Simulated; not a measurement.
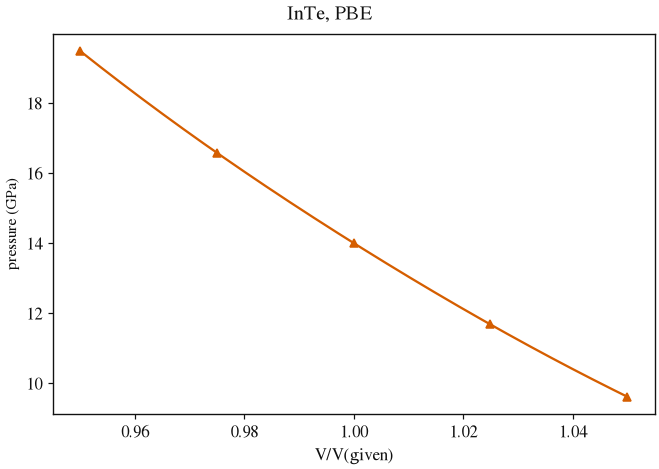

Computed with an electronic-structure code: periodic Kohn-Sham DFT of a crystal at fixed atoms, scaled to the stated factor times the given cell; pressure positive in compression. Level: PBE.

- method: frozen-core PAW
- relativity: scalar
- k mesh: 10×10×10
- occupations: Fermi–Dirac
- smearing width: 0.05 eV
- wave cutoff: 420 eV
- PAW set: soft_2

Cell as given: a = 3.610 Å, b = 3.610 Å, c = 3.610 Å, α = 90.00°, β = 90.00°, γ = 90.00°; 2 atoms.

Figure. Pressure against V/V(given) for InTe, space group Pm-3m (No. 221).

V(given) is 23.52 Å³/atom.

The pressure falls from 19.487 GPa at V/V(given) 0.950 to 9.616 GPa at 1.050.

Note: no spin-orbit coupling on heavy atoms; the volumes run don't bracket the minimum of the energy, so any equilibrium value is extrapolated.

Run times: 5 timed runs behind this (inputs of 2 atoms) needed 4.5 to 17 s of wall time each (median 5.2 s), on one thread of Arm Neoverse V1. The hosts were shared with other jobs. The program was a development build.
